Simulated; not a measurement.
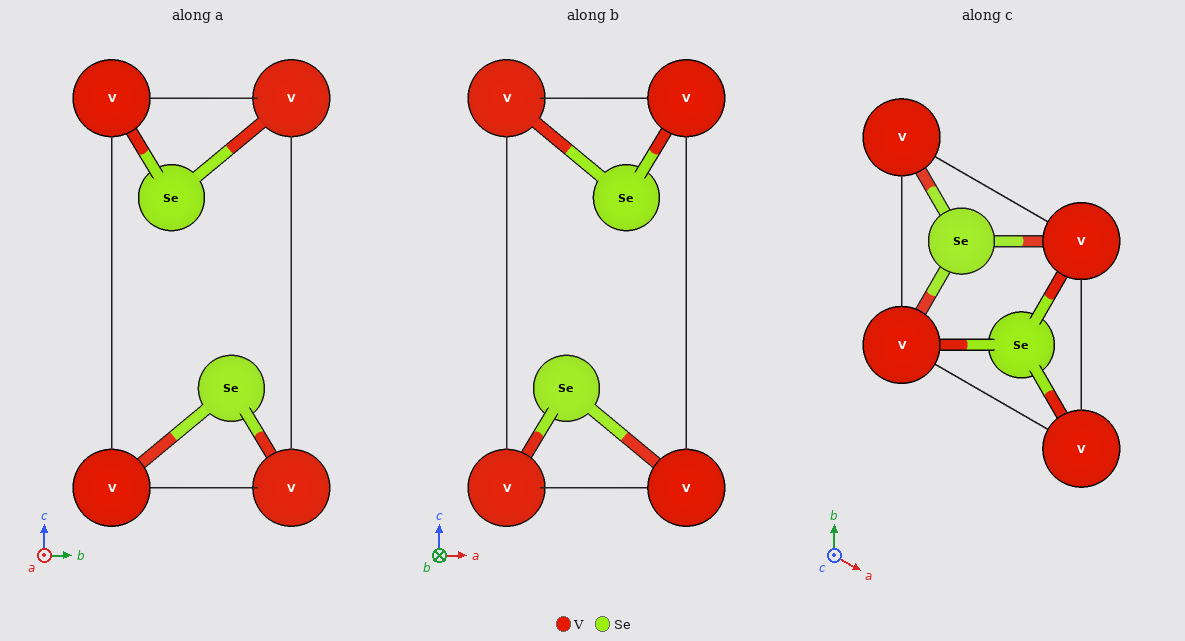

This ball-and-stick model is shown along the a axis, along the b axis and along the c axis. The conventional unit cell is outlined; an atom on or near a face, edge or corner is repeated at each equivalent position.

Counted as bonded: Se–V up to 3.10 Å (cut-off distances).

The composition is VSe2.

**What structure family is shown?**

Cadmium iodide (CdI₂, 1T) type.

**What are the neighbours of Se?**

Each Se has three V in a trigonal pyramidal arrangement.

**Does the bonding give isolated units, chains, sheets or a framework?**

The bonds build VSe2 layers parallel to (001).

Its origin is a structure as deposited in the Crystallography Open Database. The final geometry of a relaxation with DFT PBEsol, scalar-relativistic, plane waves, PAW is shown.

Run time: a run of the PBEsol cell relaxation behind this (3 atoms in its input) took 3.9 min of wall time on one thread of AMD EPYC 7R43 (Zen 3), with a peak memory of 0.66 GiB. The host was shared, so the time is rough. The program was a development build.
